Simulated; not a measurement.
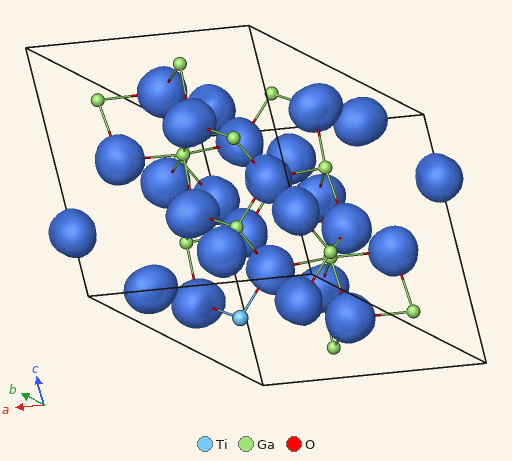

TiGa₁₅O₂₄ (cell charge +1, with a compensating background) (cell with a defect). Isosurface of the ELF at 0.75 (blue), seen at an oblique angle. Core shells and regions of very low density are left out. Sticks mark near contacts.

The program warned that a starting moment wasn't kept; spin-polarised, but the moments vanished.

Method: DFT PBE, scalar-relativistic, plane waves, PAW.

In a PAW calculation such maps are meaningful between the atoms, not at the nuclei.

**Identify the bonds, lone pairs and shells in this picture.**

At this value the surface marks out 24 regions wrapped around O (the valence shell of each), counted in one cell of 40 atoms. Regions shared between cells count once.

Values along some short contacts:
Ti–O (1.82 Å): the ELF peaks at about 0.80 in the valence shell of O, 0.6 Å from its nucleus, and is about 0.30 at the midpoint (no shared electron pair shows on this line). Ga–O (1.85 Å): the ELF peaks at about 0.80 in the valence shell of O, 0.6 Å from its nucleus, and is about 0.40 at the midpoint.

**Metal or insulator at this level of theory?**

It is gapped, with a Kohn–Sham gap of 3.1 eV at the computed k-points, an upper bound to the gap of this method.

Timing: the PBE relaxation behind this (40 atoms in its input) took 64 s on 8 threads of Arm Neoverse V1, with a peak memory of 3.6 GiB. Launch command: `dft run input.yaml --threads 8 --pin off --max-ram 22528MiB --backend cpu --events-out ev --progress --plain --runs-dir out`. The host was shared, so the time is rough. The program was a development build.
